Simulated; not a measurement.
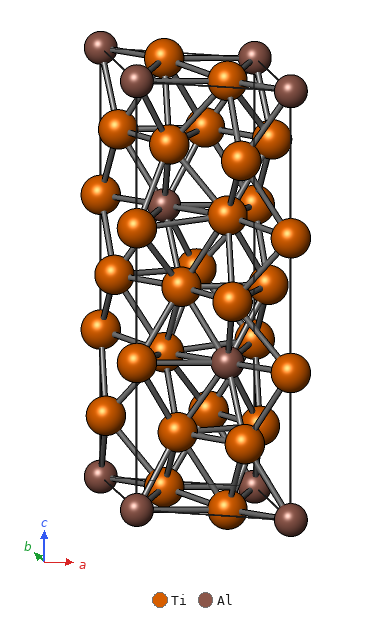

View slightly off an axis, drawn as a ball-and-stick model. The edges of the conventional unit cell are marked.

Edges and angles: a = 5.07 Å, b = 5.07 Å, c = 13.81 Å, α = 90.00°, β = 90.00°, γ = 120.00°.

The composition is Ti5Al.

### What kind of lattice is this?

Rhombohedral (trigonal R) lattice; the crystal system is trigonal.

### Give the space group.

R32 (No. 155), with Ti on 6c, Ti on 9e and Al on 3a.

### How do the bonded atoms link up through the crystal?

The bonds build a three-dimensional framework.

Provenance: a structure listed in the Materials Project, with elements exchanged, so it need not be a known form of the compound. The geometry is the end of a relaxation with DFT PBE, scalar-relativistic, plane waves, PAW.

The PBE cell relaxation behind this (6 atoms in its input) took 5.2 min on one thread of Intel Xeon Platinum 8375C (Ice Lake), with a peak memory of 0.82 GiB. The host was shared, and the program was a development build.
